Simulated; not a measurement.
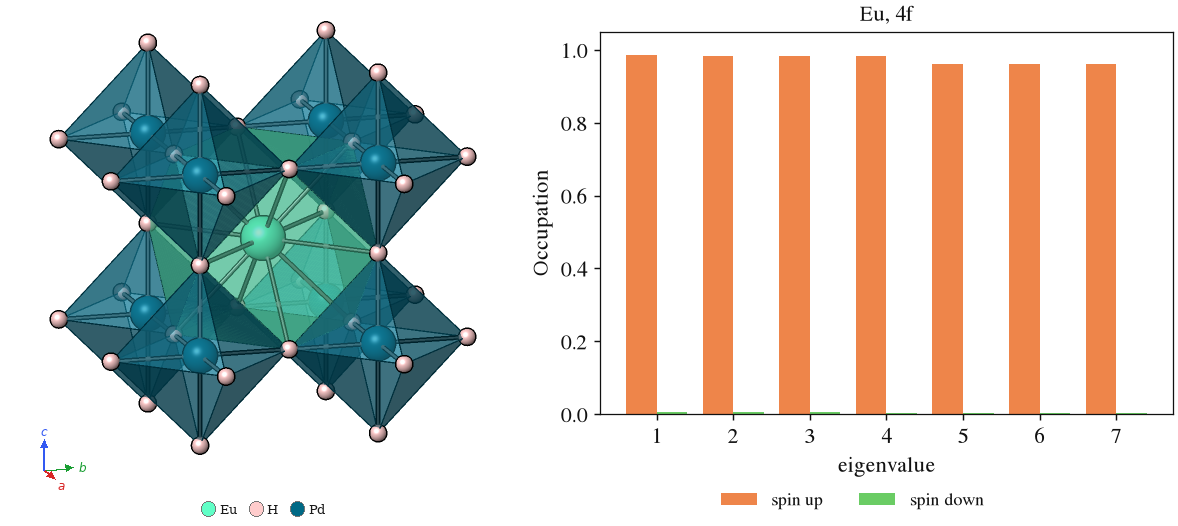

Describe the figure.

Eigenvalues of the local occupation matrix of the f shell (Löwdin-orthogonalised atomic projectors). The structure is drawn too. System: EuH₃Pd, space group Pm-3m, 5 atoms in the cell. Method: DFT PBE, scalar-relativistic, plane waves, PAW, spin-polarised, 8×8×8 k mesh, 420 eV cutoff, Gaussian smearing of 0.05 eV.

Counting eigenvalues over 0.6 as filled, Eu has 7 filled f states (f⁷), 7 up and 0 down; the eigenvalues sum to 6.9.

The run may have settled in a state above the lowest, so this need not be the ground state. Spin-orbit coupling is left out, which matters for Eu. Open shells can settle in several states, and this one need not be the lowest.

Timing: the PBE cell relaxation behind this (5 atoms in its input) needed 4.8 s of wall time on 8 threads of Arm Neoverse V2, with a peak memory of 0.48 GiB. The host was shared, so the time is rough. The program was a development build.
